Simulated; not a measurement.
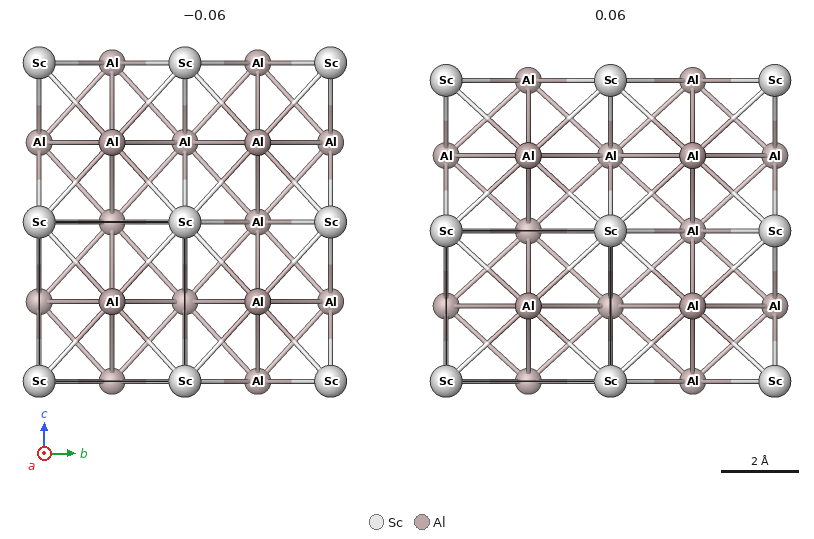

Solid ScAl₃ (set up in Pm-3m), under biaxial strain in the a–b plane (c relaxed, atoms fixed by symmetry), with energies (extrapolated to zero smearing) counted from the relaxed crystal, which is the row at zero. The picture shows the first and the last member. The picture is a ball-and-stick view of the cell of the calculation, repeated 1 × 2 × 2 with one cell outlined, seen along the a axis.

Computed with an electronic-structure code: DFT PBEsol, scalar-relativistic, plane waves, PAW. (plane-wave cutoff 420 eV; k-point mesh 14 × 14 × 14; occupations gaussian; smearing width 0.1 eV; no spin polarisation; force threshold 0.008 eV/Å)

```json
{"strain": "−0.06", "energy (meV/atom)": "97.37", "a (Å)": "3.827", "c (Å)": "4.182"}
{"strain": "−0.04", "energy (meV/atom)": "41.10", "a (Å)": "3.908", "c (Å)": "4.143"}
{"strain": "−0.02", "energy (meV/atom)": "9.77", "a (Å)": "3.990", "c (Å)": "4.107"}
{"strain": "0.0", "energy (meV/atom)": "0.00", "a (Å)": "4.071", "c (Å)": "4.071"}
{"strain": "0.02", "energy (meV/atom)": "8.54", "a (Å)": "4.153", "c (Å)": "4.036"}
{"strain": "0.04", "energy (meV/atom)": "?", "a (Å)": "?", "c (Å)": "?"}
{"strain": "0.06", "energy (meV/atom)": "67.24", "a (Å)": "4.316", "c (Å)": "3.951"}
```

One row is withheld. What does the calculation give there?

Answer. A parabola through three neighbouring rows (0.0, 0.02, 0.06) gives, with Lagrange weights, (−0.3333)(0.00) + (1.0000)(8.54) + (0.3333)(67.24) = 30.95 meV/atom. The calculation gives 31.97 meV/atom (a = 4.234 Å, c = 3.996 Å). The estimate is 1.02 meV/atom too low. From the first member to the last: Al–Sc 2.706 → 3.052 Å, Al–Al 2.706 → 3.052 Å, Al–Sc 2.834 → 2.926 Å.

The whole series:

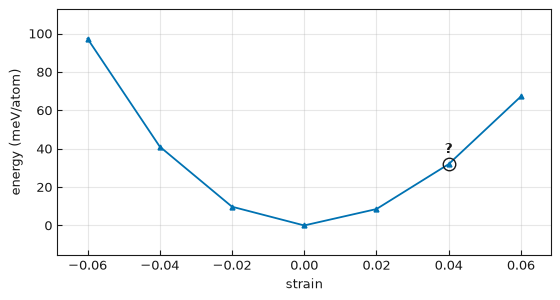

Wall time of the runs with 4 atoms in the input, where recorded: PBEsol single point, 4.9 s; PBEsol cell relaxation (6 runs), 50 to 64 s each. They ran on one thread of Arm Neoverse V2. Launch command: `dft run input.yaml --threads 1 --pin off --max-ram 2560MiB --backend cpu --events-out ev --progress --plain --runs-dir out`. Each time covers all that its run computed. The hosts were shared, so the times are rough. The program was a development build.
